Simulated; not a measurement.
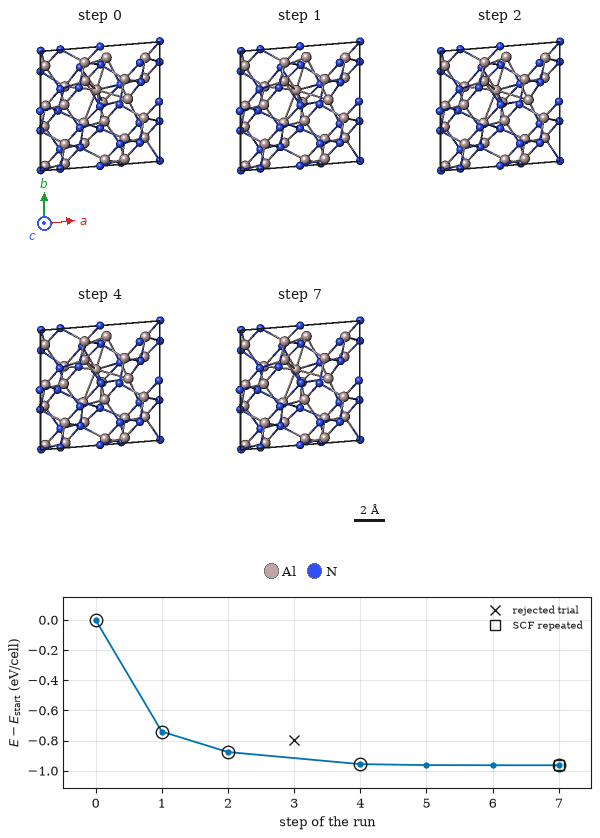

Frames of a relaxation of a defect cell of composition Al₂₅N₂₄ (cell charge +1), marked on the history of the run. The picture is a ball-and-stick view of the cell of the calculation (origin shifted), seen along the c axis.

Case: Al interstitial, charge +1, atoms relaxed at the host's cell.

Method: DFT PBE, scalar-relativistic, plane waves, PAW. Set-up: plane-wave cutoff 420 eV; k-point mesh 2 × 2 × 2; occupations gaussian; smearing width 0.01 eV; mesh shifted by (0.5, 0.5, 0.5); no spin polarisation; atoms relaxed in a fixed cell; force threshold 0.025 eV/Å; at most 45 steps.

**Describe the path.**

The largest moves, 0.19 Å, are those of N atoms. Largest moves by element: N 0.19 Å, Al 0.10 Å. The cell doesn't change. Near-neighbour distances that change, for instance: Al–N 2.088 → 2.326 Å, Al–Al 2.312 → 2.400 Å, Al–N 2.069 → 1.992 Å, Al–N 1.899 → 1.861 Å. Among the angles between lasting bonds that change: Al–N–Al 109.4° → 120.3°, Al–N–Al 111.3° → 103.9°, Al–N–Al 71.4° → 77.1°. The energy falls by 0.963 eV per cell of the calculation in 5 accepted moves (7 points after the start). The largest force component goes from 2.4 to 0.012 eV/Å. The line search rejected the trial step at point 3 of the run, counted from 0. 1 step only repeated the SCF at the same geometry. The run took 53 s on 4 threads of Arm Neoverse V2, with other jobs on the host, peak memory 1 GiB. From step 0 to 1: Al atoms move most (0.08 Å), energy −0.740 eV per cell of the calculation. From step 1 to 2: N atoms move most (0.05 Å), energy −0.136 eV per cell of the calculation. From step 2 to 4: Al atoms move most (0.07 Å), energy −80.3 meV per cell of the calculation. From step 4 to 7: energy −7.2 meV per cell of the calculation.

Limits of the set-up: the periodic images lie only 8.0 Å apart, so the values are limited by the cell's size; the cell is charged, on a uniform background, and energies carry no finite-size correction.
